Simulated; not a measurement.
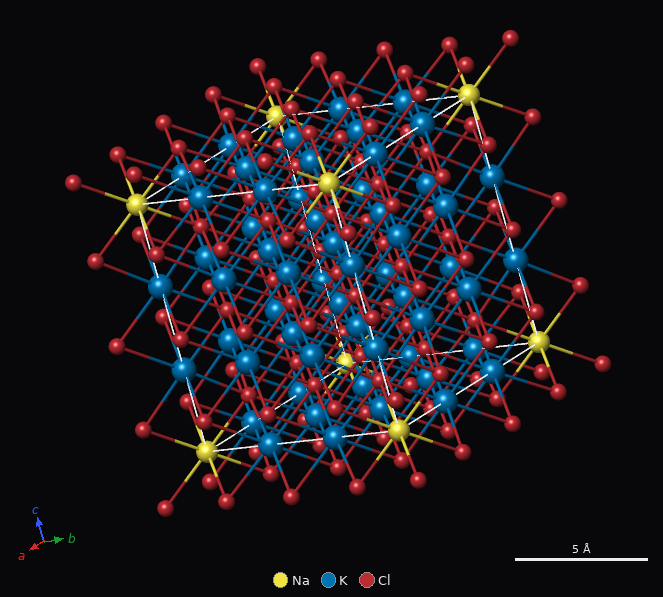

View slightly off an axis, drawn as a ball-and-stick model. Thin lines show the simulation cell, with boundary atoms drawn in all their periodic places. Some neighbours outside the box are added.

The bonds drawn are Cl–K up to 3.96 Å, Cl–Na up to 3.48 Å (cut-off distances).

The composition is K26NaCl27.

Which atoms are bonded to K?

Answer. Each K has six Cl in an octahedral arrangement at about 3.1 to 3.3 Å.

What are the neighbours of Na?

Answer. Each Na has six Cl in an octahedral arrangement at about 3.0 Å.

Does the bonding give isolated units, chains, sheets or a framework?

Answer. The bonds build a three-dimensional framework.

The model was built from a structure as deposited in the Crystallography Open Database, repeated into a supercell with a point defect put in. The atoms were relaxed in a fixed cell with DFT, PBE, plane-wave PAW, scalar-relativistic.

Time and hardware: the run behind this (54 atoms in its input) needed 1.7 min of wall time on 4 threads of Arm Neoverse V1, with a peak memory of 6.3 GiB. The host was shared with other jobs. The program was a development build.
